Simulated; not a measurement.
System: TaRu.

```cif
data_structure
_symmetry_space_group_name_H-M 'P 1'
_symmetry_Int_Tables_number 1
_cell_length_a 4.2763
_cell_length_b 4.2765
_cell_length_c 3.3907
_cell_angle_alpha 90.000
_cell_angle_beta 92.292
_cell_angle_gamma 90.000
_cell_volume 61.96
loop_
_atom_site_label
_atom_site_type_symbol
_atom_site_fract_x
_atom_site_fract_y
_atom_site_fract_z
_atom_site_occupancy
Ta1 Ta 0.00000 0.50000 0.50000 1
Ta2 Ta 0.50000 0.00000 0.50000 1
Ru1 Ru 0.00000 0.00000 0.00000 1
Ru2 Ru 0.50000 0.50000 0.00000 1
```

Space group C2/m; a structure from a database of computed crystals, not necessarily the ambient phase; changed on purpose from its base cell (strain -0.0400 x Voigt [0, 0, 0, 0, 1, 0], atoms carried along); computed without spin polarisation.

Method: DFT PBEsol, scalar-relativistic, plane waves, PAW.

Q: What can the converged valence pseudo-density and electron localisation function tell about the bonding?

A: Ta–Ru (2.73 Å): ρ is about 0.37 e/Å³ halfway; the ELF is about 0.30 at the midpoint.

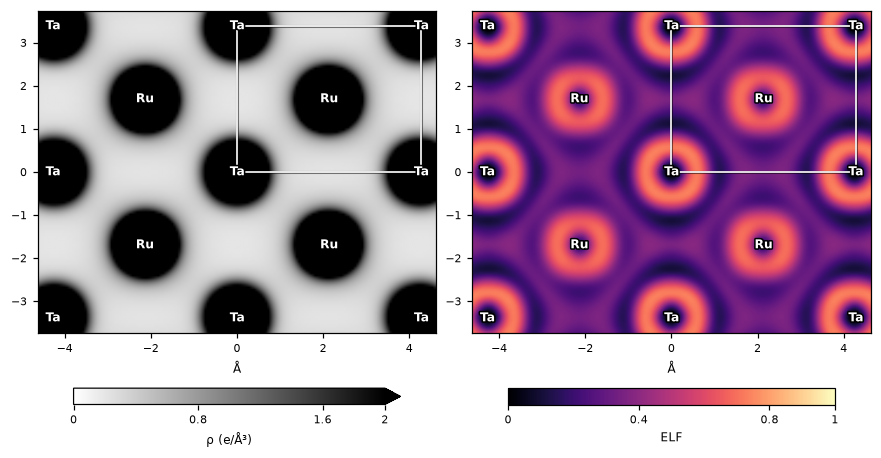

Computed valence pseudo-density and electron localisation function on the (100) plane of the conventional cell, in this order. 

The PBEsol single point behind this (2 atoms in its input) took 77 s of wall time on one thread of Intel Xeon Platinum 8259CL (Skylake/Cascade Lake), with a peak memory of 1.1 GiB. Command: `dft run input.yaml --threads 1 --pin off --max-ram 2560MiB --backend cpu --events-out ev --progress --plain --runs-dir out`. The host was shared, so the time is rough. The program was a development build.
